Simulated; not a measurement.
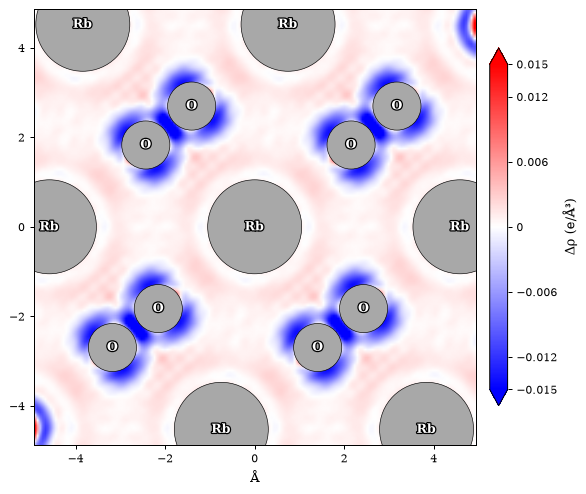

RbO2. Difference of the valence pseudo-densities of two functionals at the same geometry, on the (001) plane of the calculation cell: one of PBE and r2SCAN less the other.

Both computed with an electronic-structure code (plane waves, PAW), on the same k-point mesh. Grey discs cover the atomic cores.

```xyz
3
Lattice="-2.0982 2.0982 3.4965 2.0982 -2.0982 3.4965 2.0982 2.0982 -3.4965" Properties=species:S:1:pos:R:3 pbc="T T T"
Rb    0.0000    0.0000    0.0000
O     0.0000    0.0000    2.8246
O     0.0000    0.0000    4.1684
```

Q: Which was subtracted from which, and what does the map show?

A: It is PBE less r2SCAN. Against r2SCAN, PBE gives less density around O (−0.008 e/Å³ on average at 0.7 Å from the nucleus) and a change of −0.024 e/Å³ at the midpoint of O–O.

Wall-clock times with 3 atoms in the input: PBE single point, 96 s; r2SCAN single point, 3.4 min. They ran on one thread of Arm Neoverse N1. Each time covers all that its run computed. The hosts were shared, and the program was a development build.
